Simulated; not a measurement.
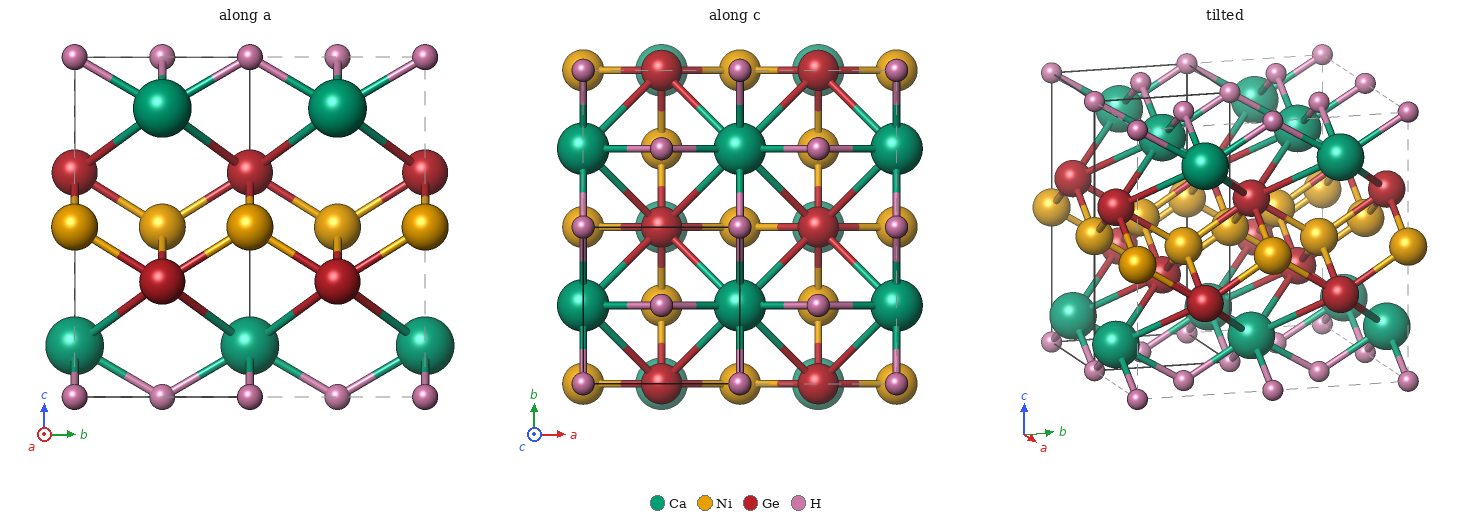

Ball-and-stick drawing of the structure, looking along the a axis, along the c axis and slightly off an axis. The solid frame is a single conventional unit cell within a 2×2×1 block.

What structure is drawn here?

- It has the composition CaNiGeH.
- It belongs to space group P4/nmm (No. 129) and has a primitive tetragonal lattice.
- One cell contains 2 Ca, 2 Ni, 2 Ge, 2 H, 8 atoms in all.

The structure is a structure as deposited in the Crystallography Open Database, scaled to 103.2 % of the listed volume; no relaxation was done. An electronic-structure calculation with the program was run on it.

The run behind this (8 atoms in its input) took 47 s (wall time) on one thread (processor not recorded). The program was a development build.
